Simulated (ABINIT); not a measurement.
# LaS: optical-spectrum calculation (part 2 of 2)

LaS (2 atoms in the cell); Kohn-Sham DFT of a periodic cell, LDA, HGH LDA semicore, no spin polarisation (ABINIT 10.8.3); cutoff 843.55 eV, 6×6×6 k-mesh, fermi-dirac of 0.05 eV. The structure derives from an entry of the Crystallography Open Database.

Geometry of the input (Å; fractional positions):
```
0.0000  2.9270  2.9270
2.9270  0.0000  2.9270
2.9270  2.9270  0.0000
La 0.0000  0.0000  0.0000
S  0.5000  0.5000  0.5000
```

What the program printed, continued
```
--- !ResultsGS
iteration_state: {dtset: 1, }
comment   : Summary of ground state results
lattice_vectors:
- [  0.0000000,   5.5312284,   5.5312284, ]
- [  5.5312284,   0.0000000,   5.5312284, ]
- [  5.5312284,   5.5312284,   0.0000000, ]
lattice_lengths: [   7.82234,    7.82234,    7.82234, ]
lattice_angles: [ 60.000,  60.000,  60.000, ] # degrees, (23, 13, 12)
lattice_volume:   3.3845019E+02
convergence: {deltae:  1.421E-13, res2:  2.690E-13, residm:  3.113E-04, diffor: null, }
etotal    :  -4.21487916E+01
entropy   :   0.00000000E+00
fermie    :   2.70685735E-01
cartesian_stress_tensor: # hartree/bohr^3
- [  1.20889480E-04,   0.00000000E+00,   0.00000000E+00, ]
- [  0.00000000E+00,   1.20889480E-04,   0.00000000E+00, ]
- [  0.00000000E+00,   0.00000000E+00,   1.20889480E-04, ]
pressure_GPa:  -3.5567E+00
xred      :
- [  0.0000E+00,   0.0000E+00,   0.0000E+00, La]
- [  5.0000E-01,   5.0000E-01,   5.0000E-01,  S]
cartesian_forces: # hartree/bohr
- [ -0.00000000E+00,  -0.00000000E+00,  -0.00000000E+00, ]
- [ -0.00000000E+00,  -0.00000000E+00,  -0.00000000E+00, ]
force_length_stats: {min:   0.00000000E+00, max:   0.00000000E+00, mean:   0.00000000E+00, }
...

 Integrated electronic density in atomic spheres:
 ------------------------------------------------
 Atom  Sphere_radius  Integrated_density
    1        2.00000          6.03246097
    2        2.00000          3.95243437
================================================================================

 ----iterations are completed or convergence reached----

 Mean square residual over all n,k,spin=   21.766E-07; max=  31.131E-05
 reduced coordinates (array xred) for    2 atoms
       0.000000000000      0.000000000000      0.000000000000
       0.500000000000      0.500000000000      0.500000000000
 rms dE/dt=  0.0000E+00; max dE/dt=  0.0000E+00; dE/dt below (all hartree)
    1       0.000000000000      0.000000000000      0.000000000000
    2       0.000000000000      0.000000000000      0.000000000000

 cartesian coordinates (angstrom) at end:
    1      0.00000000000000     0.00000000000000     0.00000000000000
    2      2.92699999807651     2.92699999807651     2.92699999807651

 cartesian forces (hartree/bohr) at end:
    1     -0.00000000000000    -0.00000000000000    -0.00000000000000
    2     -0.00000000000000    -0.00000000000000    -0.00000000000000
 frms,max,avg= 0.0000000E+00 0.0000000E+00   0.000E+00  0.000E+00  0.000E+00 h/b

 cartesian forces (eV/Angstrom) at end:
    1     -0.00000000000000    -0.00000000000000    -0.00000000000000
    2     -0.00000000000000    -0.00000000000000    -0.00000000000000
 frms,max,avg= 0.0000000E+00 0.0000000E+00   0.000E+00  0.000E+00  0.000E+00 e/A
 length scales=  7.822338172900  7.822338172900  7.822338172900 bohr
              =  4.139403094267  4.139403094267  4.139403094267 angstroms
 Fermi (or HOMO) energy (hartree) =   0.27069   Average Vxc (hartree)=  -0.37624
 Eigenvalues (hartree) for nkpt=  28  k points:
 kpt#   1, nband= 16, wtk=  0.02778, kpt= -0.0833 -0.1667  0.0000 (reduced coord)
  -0.98983   -0.37001   -0.36075   -0.36027   -0.23032    0.11092    0.13968    0.14169
   0.25488    0.29001    0.29163    0.31743    0.32738    0.37791    0.50025    0.65097
      occupation numbers for kpt#   1
   2.00000    2.00000    2.00000    2.00000    2.00000    2.00000    2.00000    2.00000
   1.99963    0.00005    0.00002    0.00000    0.00000    0.00000    0.00000    0.00000
 prteigrs : prtvol=0 or 1, do not print more k-points.

--- !EnergyTerms
iteration_state     : {dtset: 1, }
comment             : Components of total free energy in Hartree
kinetic             :  1.23609365886623E+01
hartree             :  4.20535720833949E+00
xc                  : -6.61394715444861E+00
Ewald energy        : -3.90359983871092E+01
psp_core            :  2.81934287670204E+00
local_psp           : -1.77802744884641E+01
non_local_psp       :  1.89612530738127E+00
internal            : -4.21484580489368E+01
'-kT*entropy'       : -3.33542823344740E-04
total_energy        : -4.21487915917602E+01
total_energy_eV     : -1.14692704780474E+03
band_energy         : -3.75844220185290E+00
...

 Cartesian components of stress tensor (hartree/bohr^3)
  sigma(1 1)=  1.20889480E-04  sigma(3 2)=  0.00000000E+00
  sigma(2 2)=  1.20889480E-04  sigma(3 1)=  0.00000000E+00
  sigma(3 3)=  1.20889480E-04  sigma(2 1)=  0.00000000E+00

-Cartesian components of stress tensor (GPa)         [Pressure= -3.5567E+00 GPa]
- sigma(1 1)=  3.55669129E+00  sigma(3 2)=  0.00000000E+00
- sigma(2 2)=  3.55669129E+00  sigma(3 1)=  0.00000000E+00
- sigma(3 3)=  3.55669129E+00  sigma(2 1)=  0.00000000E+00

================================================================================
== DATASET  2 ==================================================================

--- !DatasetInfo
iteration_state: {dtset: 2, }
dimensions: {natom: 2, nkpt: 28, mband: 20, nsppol: 1, nspinor: 1, nspden: 1, mpw: 2809, }
cutoff_energies: {ecut:  31.0, pawecutdg:  -1.0, }
electrons: {nelect:   1.70000000E+01, charge:   0.00000000E+00, occopt:   3.00000000E+00, tsmear:   1.83747000E-03, }
meta: {optdriver: 0, ionmov: 0, optcell: 0, iscf: -3, paral_kgb: 0, }
...

 mkfilename : getden/=0, take file _DEN from output of DATASET   1.

 Exchange-correlation functional for the present dataset will be:
  LDA: Perdew-Wang 92 LSD fit to Ceperley-Alder data - ixc=7
  J.P.Perdew and Y.Wang, PRB 45, 13244 (1992)

 Real(R)+Recip(G) space primitive vectors, cartesian coordinates (Bohr,Bohr^-1):
 R(1)=  0.0000000  5.5312284  5.5312284  G(1)= -0.0903958  0.0903958  0.0903958
 R(2)=  5.5312284  0.0000000  5.5312284  G(2)=  0.0903958 -0.0903958  0.0903958
 R(3)=  5.5312284  5.5312284  0.0000000  G(3)=  0.0903958  0.0903958 -0.0903958
 Unit cell volume ucvol=  3.3845019E+02 bohr^3
 Angles (23,13,12)=  6.00000000E+01  6.00000000E+01  6.00000000E+01 degrees

 getcut: wavevector=  0.0000  0.0000  0.0000  ngfft=  40  40  40
         ecut(hartree)=     31.000   => boxcut(ratio)=   2.04022
--------------------------------------------------------------------------------

================================================================================

--- !BeginCycle
iteration_state: {dtset: 2, }
solver: {iscf: -3, nstep: 120, nline: 4, wfoptalg: 0, }
tolerances: {tolwfr: 1.00E-12, }
...

     iter   Etot(hartree)      deltaE(h)  residm     vres2
 Non-SCF case, kpt    1 ( -0.08333 -0.16667  0.00000), residuals and eigenvalues=
  6.75E-13  7.04E-13  9.13E-13  6.95E-13  7.59E-13  7.17E-13  6.42E-13  8.59E-13
  7.25E-13  9.88E-13  6.39E-13  5.21E-13  9.94E-13  6.89E-13  9.55E-13  9.02E-13
  8.32E-13  1.20E-08  3.92E-06  1.07E-04
 -9.8983E-01 -3.7001E-01 -3.6075E-01 -3.6027E-01 -2.3032E-01  1.1092E-01
  1.3968E-01  1.4169E-01  2.5488E-01  2.9001E-01  2.9163E-01  3.1743E-01
  3.2738E-01  3.7791E-01  5.0025E-01  6.5002E-01  6.5259E-01  7.1076E-01
  7.2687E-01  7.3803E-01
 prteigrs : prtvol=0 or 1, do not print more k-points.

--- !ResultsGS
iteration_state: {dtset: 2, }
comment   : Summary of ground state results
lattice_vectors:
- [  0.0000000,   5.5312284,   5.5312284, ]
- [  5.5312284,   0.0000000,   5.5312284, ]
- [  5.5312284,   5.5312284,   0.0000000, ]
lattice_lengths: [   7.82234,    7.82234,    7.82234, ]
lattice_angles: [ 60.000,  60.000,  60.000, ] # degrees, (23, 13, 12)
lattice_volume:   3.3845019E+02
convergence: {deltae:  0.000E+00, res2:  0.000E+00, residm:  9.997E-13, diffor:  0.000E+00, }
etotal    :  -4.21487916E+01
entropy   :   0.00000000E+00
fermie    :   2.70685735E-01
cartesian_stress_tensor: null
pressure_GPa: null
xred      :
- [  0.0000E+00,   0.0000E+00,   0.0000E+00, La]
- [  5.0000E-01,   5.0000E-01,   5.0000E-01,  S]
cartesian_forces: null
force_length_stats: {min: null, max: null, mean: null, }
...

 Integrated electronic density in atomic spheres:
 ------------------------------------------------
 Atom  Sphere_radius  Integrated_density
    1        2.00000          6.03246087
    2        2.00000          3.95243447
================================================================================

 ----iterations are completed or convergence reached----

 Mean square residual over all n,k,spin=   75.302E-14; max=  99.967E-14
 reduced coordinates (array xred) for    2 atoms
       0.000000000000      0.000000000000      0.000000000000
       0.500000000000      0.500000000000      0.500000000000

 cartesian coordinates (angstrom) at end:
    1      0.00000000000000     0.00000000000000     0.00000000000000
    2      2.92699999807651     2.92699999807651     2.92699999807651
 length scales=  7.822338172900  7.822338172900  7.822338172900 bohr
              =  4.139403094267  4.139403094267  4.139403094267 angstroms
 Eigenvalues (hartree) for nkpt=  28  k points:
 kpt#   1, nband= 20, wtk=  0.02778, kpt= -0.0833 -0.1667  0.0000 (reduced coord)
  -0.98983   -0.37001   -0.36075   -0.36027   -0.23032    0.11092    0.13968    0.14169
   0.25488    0.29001    0.29163    0.31743    0.32738    0.37791    0.50025    0.65002
   0.65259    0.71076    0.72687    0.73803
      occupation numbers for kpt#   1
   2.00000    2.00000    2.00000    2.00000    2.00000    2.00000    2.00000    2.00000
   1.99963    0.00005    0.00002    0.00000    0.00000    0.00000    0.00000    0.00000
   0.00000    0.00000    0.00000    0.00000
 prteigrs : prtvol=0 or 1, do not print more k-points.

--- !EnergyTerms
iteration_state     : {dtset: 2, }
comment             : Components of total free energy in Hartree
kinetic             :  1.23609361788340E+01
hartree             :  4.20535720833949E+00
xc                  : -6.61394715444861E+00
Ewald energy        : -3.90359983871092E+01
psp_core            :  2.81934287670204E+00
local_psp           : -1.77802744884641E+01
non_local_psp       :  1.89612573859667E+00
internal            : -4.21484580275497E+01
'-kT*entropy'       : -3.33542823829715E-04
total_energy        : -4.21487915703735E+01
...

--- !EnergyTermsDC
iteration_state     : {dtset: 2, }
comment             : '"Double-counting" decomposition of free energy'
band_energy         : -3.75844223345350E+00
Ewald energy        : -3.90359983871092E+01
psp_core            :  2.81934287670204E+00
xc_dc               : -2.17336030507192E+00
internal            : -4.21484580489326E+01
'-kT*entropy'       : -3.33542823829715E-04
total_energy_dc     : -4.21487915917564E+01
...

================================================================================
== DATASET  3 ==================================================================

--- !DatasetInfo
iteration_state: {dtset: 3, }
dimensions: {natom: 2, nkpt: 28, mband: 16, nsppol: 1, nspinor: 1, nspden: 1, mpw: 2809, }
cutoff_energies: {ecut:  31.0, pawecutdg:  -1.0, }
electrons: {nelect:   1.70000000E+01, charge:   0.00000000E+00, occopt:   3.00000000E+00, tsmear:   1.83747000E-03, }
meta: {optdriver: 8, wfk_task: 7, }
...

 mkfilename : getwfk/=0, take file _WFK from output of DATASET   2.

 Exchange-correlation functional for the present dataset will be:
  LDA: Perdew-Wang 92 LSD fit to Ceperley-Alder data - ixc=7
  J.P.Perdew and Y.Wang, PRB 45, 13244 (1992)

--------------------------------------------------------------------------------

 Computation of velocity matrix elements (DDK)

 Parameters extracted from the Abinit header:
    ecut:     31.0
    nkpt:    864
    mband:   20
    nsppol:  1
    nspinor: 1
    useylm:  0
    inclvkb: 2
    bmin: 1, bmax: 20
    Computing diagonal and off-diagonal matrix elements
    Between band index bmin: 1, bmax: 20

== END DATASET(S) ==============================================================
================================================================================

 -outvars: echo values of variables after computation  --------
            acell      7.8223381729E+00  7.8223381729E+00  7.8223381729E+00 Bohr
           etotal1    -4.2148791592E+01
           etotal2    -4.2148791592E+01
           etotal3     0.0000000000E+00
            fcart1    -0.0000000000E+00 -0.0000000000E+00 -0.0000000000E+00
                      -0.0000000000E+00 -0.0000000000E+00 -0.0000000000E+00
            fcart3     0.0000000000E+00  0.0000000000E+00  0.0000000000E+00
                       0.0000000000E+00  0.0000000000E+00  0.0000000000E+00
            rprim      0.0000000000E+00  7.0710678120E-01  7.0710678120E-01
                       7.0710678120E-01  0.0000000000E+00  7.0710678120E-01
                       7.0710678120E-01  7.0710678120E-01  0.0000000000E+00
           strten1     1.2088947976E-04  1.2088947976E-04  1.2088947976E-04
                       0.0000000000E+00  0.0000000000E+00  0.0000000000E+00
           strten3     0.0000000000E+00  0.0000000000E+00  0.0000000000E+00
                       0.0000000000E+00  0.0000000000E+00  0.0000000000E+00
           xangst      0.0000000000E+00  0.0000000000E+00  0.0000000000E+00
                       2.9269999981E+00  2.9269999981E+00  2.9269999981E+00
             xred      0.0000000000E+00  0.0000000000E+00  0.0000000000E+00
                       5.0000000000E-01  5.0000000000E-01  5.0000000000E-01
 Calculation completed.
```

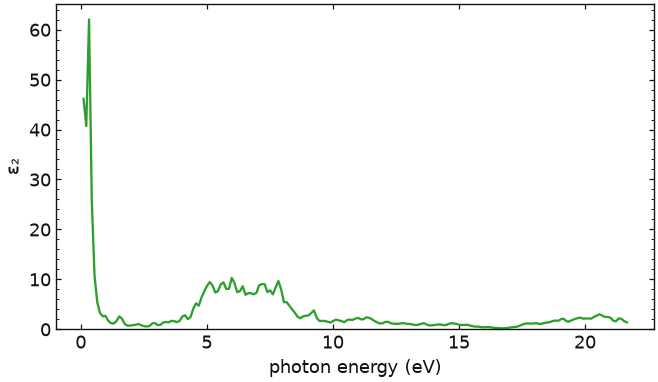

*Imaginary part of the dielectric function (first component that the program prints).*

The highest peak, 62.0, lies at 0.33 eV.

Results in brief

| quantity | value |
| --- | --- |
| outcome | converged |
| space group (tolerance 0.01 Å) | Fm-3m (225) |
| electrons treated | 17 |
| free energy | −1146.9270 eV |
| Fermi energy of the self-consistent step | 7.366 eV |
| pressure | −3.56 GPa |
| largest force (length of the vector) | under 0.001 eV/Å |

Points of doubt noted for this run: no intraband term. The cell holds an odd number of electrons but the run has no spin polarisation.

Hardware used: one thread of Arm Neoverse V1. The host was shared with other jobs.
